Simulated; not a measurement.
System: AlGaN$_{2}$, space group P-4m2, 4 atoms in the cell, relaxed with r2SCAN.

```xyz
4
Lattice="3.1385 0.0000 0.0000 0.0000 3.1385 0.0000 0.0000 0.0000 4.4227" Properties=species:S:1:pos:R:3 pbc="T T T"
Al    1.5692    1.5692    2.2114
Ga    0.0000    0.0000    0.0000
N     1.5692    0.0000    3.2688
N     0.0000    1.5692    1.1539
```

Method: PBE, built-in PAW set, no spin polarisation, no spin-orbit coupling, 8×8×6 k mesh, 420 eV cutoff.

What will the band structure look like? The path is Γ–X–M–Γ–Z–R–A–Z|X–R|M–A.

The material is gapped. The gap along this path is 2.85 eV and direct: both edges lie at Γ. Two bands meet at the valence-band top at Γ: it is doubly degenerate (spin aside). The direct gaps are 2.85 eV at Γ, 5.78 eV at R and 6.24 eV at Z.

LDA, GGA and most meta-GGA functionals understate gaps. The cell is at 5 GPa in this functional. The cell comes from a database of computed structures, and whether it is the stable form of this composition wasn't checked.

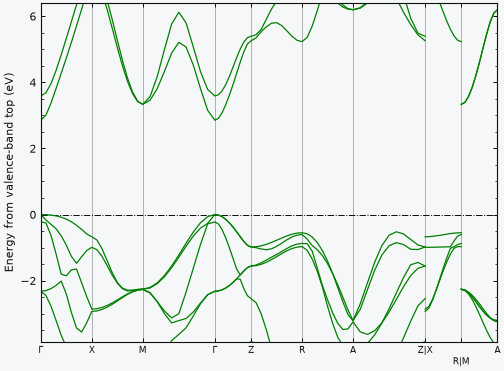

Band structure. Energies are counted from the top of the valence band.

The PBE band structure behind this (4 atoms in its input) took 3.8 s of wall time on 2 threads of Arm Neoverse V2, with a peak memory of 0.35 GiB. Command: `dft run input.yaml --threads 2 --pin off --max-ram 2211MiB --backend cpu --events-out ev --progress --plain --runs-dir out`. The host was shared with other jobs. The program was a development build.
